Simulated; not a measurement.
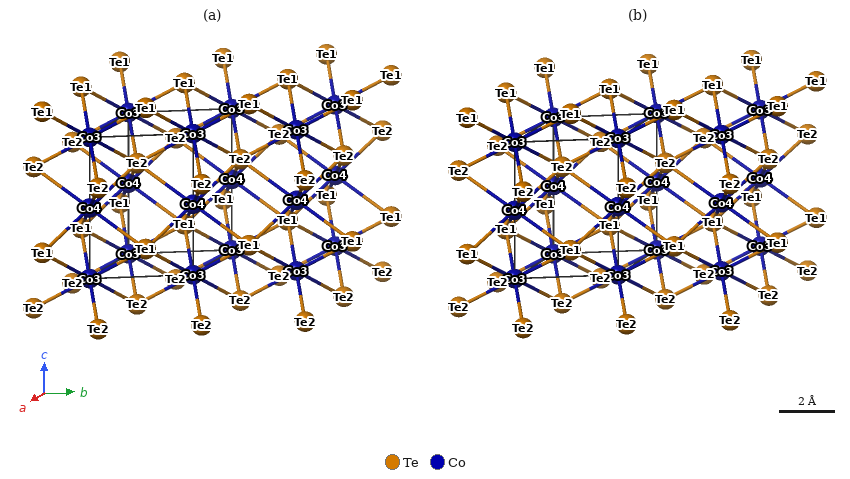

The structure of crystalline CoTe (a generated structure, set up in P6_3/mmc) before (left) and after (right) a relaxation, at one scale.

The picture is a ball-and-stick view of the cell of the calculation, repeated 1 × 2 × 1 with one cell outlined, seen slightly off an axis.

Case: Rh → Co on all its sites, cell and atoms relaxed.

Computed with an electronic-structure code, DFT PBEsol, scalar-relativistic, plane waves, PAW.

The input:
```yaml
crystal:
  lattice:
    - [3.8507311513, 0.0, 0.0]
    - [-1.9253655756, 3.3348310002, 0.0]
    - [0.0, 0.0, 5.3852359869]
  atoms:
    - { symbol: Te, position: [0.3333333333, 0.6666666667, 0.25] }
    - { symbol: Te, position: [0.6666666667, 0.3333333333, 0.75] }
    - { symbol: Co, position: [0.0, 0.0, 0.0] }
    - { symbol: Co, position: [0.0, 0.0, 0.5] }
basis:
  ecutwfc: 420
kpoints:
  mp_grid: { grid: [12, 12, 8] }
hamiltonian:
  xc: pbesol
scf:
  occupations: { method: gaussian, width: 0.1 }
output:
  forces: true
  stress: true
  eigenvalues: true
relax:
  adjacent_minimum: "off"
  f_tol: 0.01
  max_steps: 60
  cell: { stress_tol: 0.1 }
```

Run as
```bash
dft run input.yaml --threads 1 --pin off --max-ram 2560MiB --backend cpu --events-out ev --progress --plain --runs-dir out
```

### What changed between the two?

The energy falls by 12.9 meV per atom in 3 accepted moves (4 points after the start). All forces vanish by symmetry, so only the cell relaxes. The pressure goes from −4.09 to −0.01 GPa. At 1 point the geometry stayed and the basis and grid were re-selected for the new cell (energy shift of 0.2 meV per atom at most each time). No atom moves by more than 0.005 Å relative to the cell. The drawn cell changes as follows: a = b 3.851 → 3.852 Å (0.0 %), c 5.385 → 5.203 Å (−3.4 %); the volume changes by −3.3 %. Near-neighbour distances that change, for instance: Te1–Co3 2.599 → 2.576 Å. The space group stays P6_3/mmc (No. 194). Cost: 72 s on 1 thread of Arm Neoverse V1 (shared host), peak memory 0.48 GiB.

Limits of the set-up: an element that often carries a moment was run without spin polarisation.
